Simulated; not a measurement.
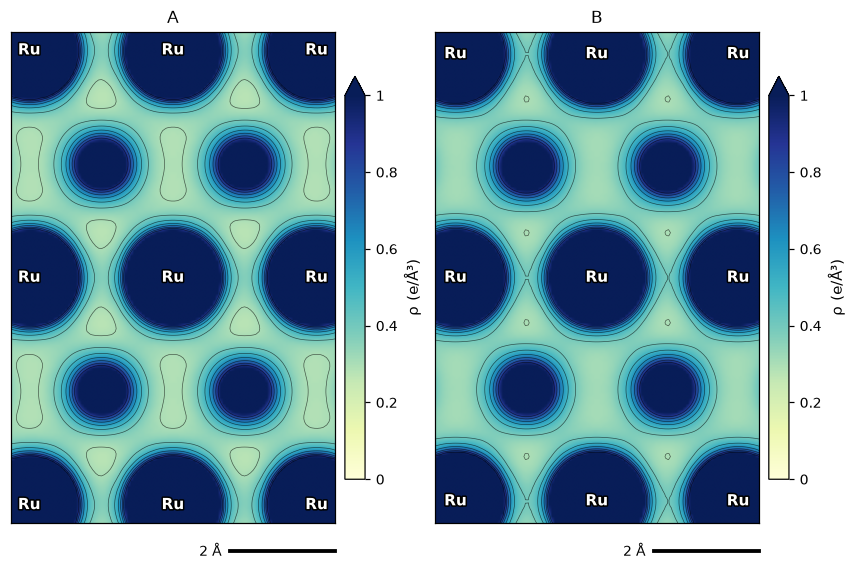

Ru. The valence charge density (pseudo) of two cells that differ in size, on the (100) plane of each (indices in the axes of the calculation cell), at one length scale and on one colour scale; one has 13.3 and the other 14.0 Å³ an atom.

The calculation used DFT, PBE, PAW with the program's default frozen-core files, scalar-relativistic.

**Which is the denser cell? Describe the effect of the change.**

Panel B is the smaller cell, by 5 % in volume. From the larger cell to the smaller, one Ru–Ru contact goes from 2.73 to 2.69 Å, and the density at its midpoint from 0.37 to 0.4 e/Å³; the pressure goes from −4.7 to 12 GPa.

Of two timed runs behind this (inputs of 2 atoms), the shorter took 4.5 s of wall time and the longer 4.6 s, on one thread of Arm Neoverse V2. The hosts were shared with other jobs. The program was a development build.
